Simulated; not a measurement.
```
C
1.0
     2.46652    0.00000    0.00000
    -1.23326    2.13607    0.00000
     0.00000    0.00000   25.72701
C
12
Direct
  0.66667 0.33333 0.25090
  0.33333 0.66667 0.58423
  0.00000 0.00000 0.91756
  0.00000 0.00000 0.25089
  0.66667 0.33333 0.58423
  0.33333 0.66667 0.91756
  0.66667 0.33333 0.08244
  0.33333 0.66667 0.41577
  0.00000 0.00000 0.74911
  0.00000 0.00000 0.08244
  0.66667 0.33333 0.41577
  0.33333 0.66667 0.74910
```

Space group R-3m; a cell that goes back to a database of computed crystals (as listed there, or changed since), not necessarily the ambient phase.

Computed with an electronic-structure code, DFT PBE, scalar-relativistic, plane waves, PAW.

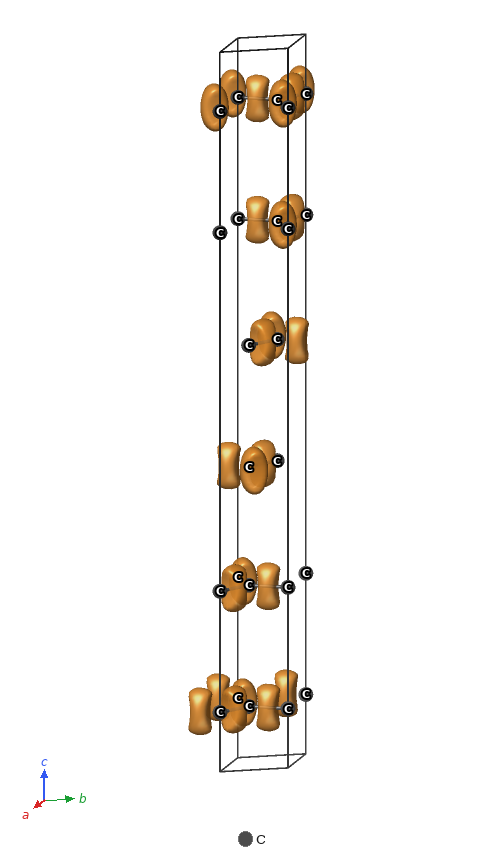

C. Isosurface of the ELF at 0.7 (orange), seen slightly off an axis. Only the valence region is drawn (cores and ρ < 0.01 e/Å³ removed). Sticks mark near contacts.

In a PAW calculation such maps are meaningful between the atoms, not at the nuclei.

Question: What do the ELF domains correspond to?

Answer: The surface consists of 18 regions between bonded C–C atoms (shared pairs), counted in one cell of 12 atoms. Regions shared between cells count once. Along the contacts the grid gives the following. C–C (1.42 Å): the ELF peaks at about 0.95 between the atoms, as expected for localised, covalent bonding.

Timing: a run of the PBE cell relaxation behind this (4 atoms in its input) took 5.5 min of wall time on one thread of Arm Neoverse V2, with a peak memory of 0.65 GiB. Command: `dft run input.yaml --threads 1 --pin off --max-ram 2560MiB --backend cpu --events-out ev --progress --plain --runs-dir out`. The host was shared, and the program was a development build.
